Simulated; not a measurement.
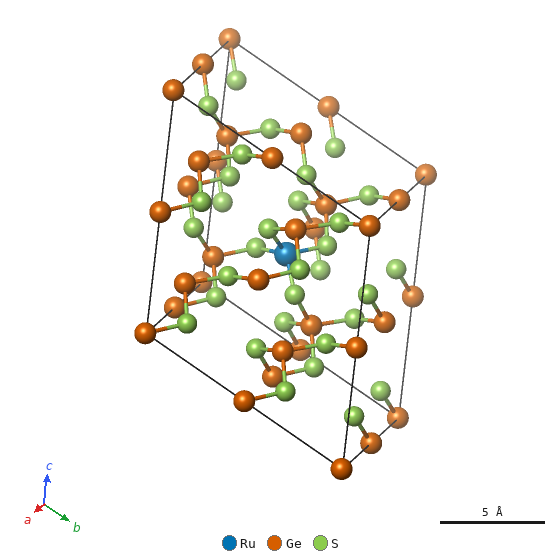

The image is a ball-and-stick drawing of a crystal, viewed slightly off an axis. The parallelepiped is the supercell. The host is GeS₂, in a cell of 48 sites, and the cell carries a charge of -1.

Spot the defect.

Ruthenium on a germanium site (a substitutional impurity). It is bonded to four S in a distorted tetrahedral arrangement at about 2.2 Å.

Electronic-structure method: DFT PBE, scalar-relativistic, plane waves, PAW. Parameters: an energy cutoff of 420 eV, a 2×2×2 grid in reciprocal space, Gaussian smearing of 0.01 eV, collinear spins.

Does the calculation give a net moment?

Yes, 1.0 μB in the cell.

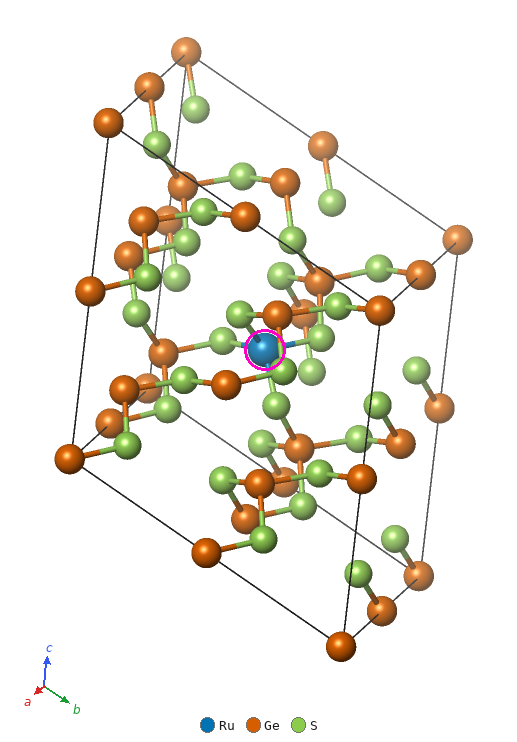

The same cell with a ring at the defect's site.

The atoms were relaxed in the host's cell with DFT PBE, scalar-relativistic, plane waves, PAW.

Cost: the PBE relaxation behind this (48 atoms in its input) took 6.2 min (wall time) on 4 threads of Arm Neoverse N1, with a peak memory of 6.3 GiB. The machine was shared with other jobs. The program was a development build.
